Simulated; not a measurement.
Si2Mo: several calculations on one system

**1. Relaxation**

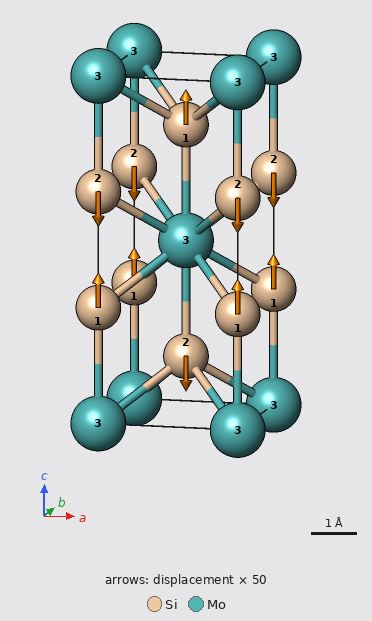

This is a relaxation of crystalline Si₂Mo (set up in I4/mmm). The starting structure is drawn; orange arrows show the displacements (the part carried along by the change of the cell is left out), 50 times their true length.

A ball-and-stick model of the conventional cell (2 times the calculation's cell), seen slightly off an axis. Lengths and directions refer to the drawn axes.

All numbers below come from DFT PBEsol, scalar-relativistic, plane waves, PAW.

Input file:
```yaml
crystal:
  lattice:
    - [-1.6, 1.6, 3.9305]
    - [1.6, -1.6, 3.9305]
    - [1.6, 1.6, -3.9305]
  atoms:
    - { symbol: Si, position: [0.333, 0.333, 0.0] }
    - { symbol: Si, position: [0.667, 0.667, 0.0] }
    - { symbol: Mo, position: [0.0, 0.0, 0.0] }
basis:
  ecutwfc: 420
kpoints:
  mp_grid: { grid: [18, 18, 18] }
hamiltonian:
  xc: pbesol
scf:
  occupations: { method: gaussian, width: 0.1 }
output:
  forces: true
  stress: true
  eigenvalues: true
relax:
  adjacent_minimum: "off"
  f_tol: 0.005
  max_steps: 80
  cell: { stress_tol: 0.05 }
```

What happened in the run?

The largest moves relative to the cell, 0.016 Å, are those of Si1 and Si2. Si2 goes along −c. Mo stays in place. The drawn cell changes as follows: a = b 3.200 → 3.190 Å (−0.3 %), c 7.861 → 7.821 Å (−0.5 %); the volume changes by −1.1 %. Near-neighbour distances that change, for instance: Si1–Mo3 2.616 → 2.599 Å. The space group stays I4/mmm (No. 139). The energy falls by 9.6 meV per cell of the calculation in 3 accepted moves (4 points after the start). Largest force component: 0.33 eV/Å at the start, 0.0016 eV/Å at the end. The pressure goes from −2.74 to −0.01 GPa. At 1 point the geometry stayed and the basis and grid were re-selected for the new cell (energy shift of 0.1 meV per cell of the calculation at most each time).

**2. Relaxation**

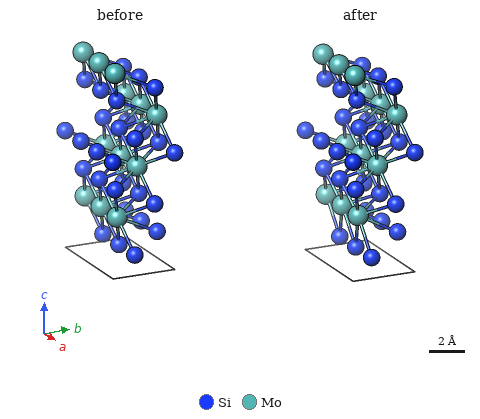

The structure of a slab of composition Si$_{2}$Mo (cut from the I4/mmm phase) before (left) and after (right) a relaxation, at one scale.

A ball-and-stick model of the 3 × 1 repeat of the cell, outlined in the plane, without the vacuum, seen slightly off an axis.

Case: (1 0 1) slab, atoms relaxed. The slab is the (1 0 1) face of Si2Mo.

Level of theory: DFT PBEsol, scalar-relativistic, plane waves, PAW.

Input file:
```yaml
crystal:
  lattice:
    - [3.1900700822, 0.0, 0.0]
    - [-1.5950350411, 4.2234641128, 0.0]
    - [0.0, 0.0, 25.825599164]
  atoms:
    - { symbol: Si, position: [0.7127290045, 0.425458009, 0.2904095255] }
    - { symbol: Si, position: [0.4298983544, 0.8597967089, 0.3281399316] }
    - { symbol: Mo, position: [0.1426273589, 0.2852547179, 0.3664626923] }
    - { symbol: Si, position: [0.8553563634, 0.7107127268, 0.4047854529] }
    - { symbol: Si, position: [0.5725257134, 0.1450514267, 0.442515859] }
    - { symbol: Mo, position: [0.2852547179, 0.5705094357, 0.4808386197] }
    - { symbol: Si, position: [0.9979837223, 0.9959674447, 0.5191613803] }
    - { symbol: Si, position: [0.7151530723, 0.4303061446, 0.5568917864] }
    - { symbol: Mo, position: [0.4278820768, 0.8557641536, 0.5952145471] }
    - { symbol: Si, position: [0.1406110813, 0.2812221625, 0.6335373077] }
    - { symbol: Si, position: [0.8577804312, 0.7155608625, 0.6712677138] }
    - { symbol: Mo, position: [0.5705094357, 0.1410188714, 0.7095904745] }
basis:
  ecutwfc: 420
kpoints:
  mp_grid: { grid: [12, 8, 1] }
hamiltonian:
  xc: pbesol
scf:
  occupations: { method: gaussian, width: 0.1 }
output:
  forces: true
  eigenvalues: true
relax:
  adjacent_minimum: "off"
  f_tol: 0.02
  max_steps: 60
efield:
  axis: 3
  dipole_correction: true
```

**Describe what moved and what it gained.**

Over 9 accepted moves (12 points after the start) the energy falls by 0.227 eV per cell of the calculation. The largest force component goes from 1.8 to 0.013 eV/Å. The line search rejected the trial steps at points 8, 9, 11 of the run, counted from 0. The forces were under the threshold at step 5 (counted from 0), but the run went on from there. Si1 moves most relative to the structure's centre: 0.24 Å at 54° to the normal (−c side). By element the largest moves are Si 0.24 Å, Mo 0.12 Å. The cell stays as it was. Among the contacts that change: Si1–Si2 2.580 → 2.427 Å, Si1–Mo3 2.599 → 2.732 Å, Mo9–Mo12 3.190 → 3.069 Å, Si10–Mo12 2.599 → 2.484 Å. Among the angles between lasting bonds that change: Si10–Mo12–Si11 104.3° → 110.3°, Si11–Mo12–Si11 119.8° → 125.5°, Mo12–Si11–Mo12 119.8° → 125.5°. The run took roughly 17 core-minutes on a shared host.

**3. A change**

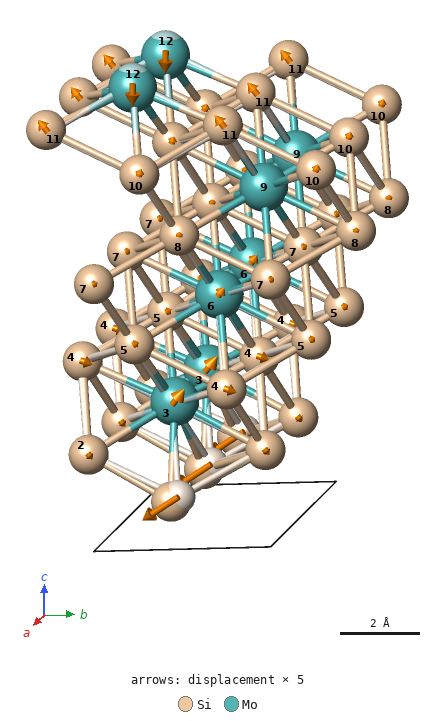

A (1 0 1) slab of Si2Mo as cut from the relaxed bulk, drawn pale, and a changed version of it, drawn solid. The orange arrows show how the atoms are displaced, magnified 5 times. A ball-and-stick model of the 2 × 1 repeat of the cell, outlined in the plane, without the vacuum, seen slightly off an axis.

Method: DFT PBEsol, scalar-relativistic, plane waves, PAW. Settings: plane-wave cutoff 420 eV; occupations gaussian; smearing width 0.1 eV; no spin polarisation. The k-mesh is chosen for each cell (12×8×12, 12×8×1).

### What was done to the structure, and with what result?

The atoms of the slab are relaxed at the bulk's in-plane cell. The surface energy (mean of the two faces) falls from 3.68 to 3.54 J/m². The top spacing, between the Mo and Si planes, goes from 0.99 to 0.81 Å (−18.6 %), the bottom one (Si to Si) from 0.97 to 1.08 Å (+11.2 %). The lattice vectors keep their values. The largest move relative to the structure's centre is that of a Si atom, 0.24 Å at 54° to the normal (−c side). By element the largest moves are Si 0.24 Å, Mo 0.12 Å. Some distances before and after: Si–Si 2.619 → 2.582 to 2.816 Å, Si–Si 2.580 → 2.427 to 2.651 Å, Mo–Si 2.599 → 2.484 to 2.733 Å, Mo–Si 2.621 → 2.507 to 2.632 Å.
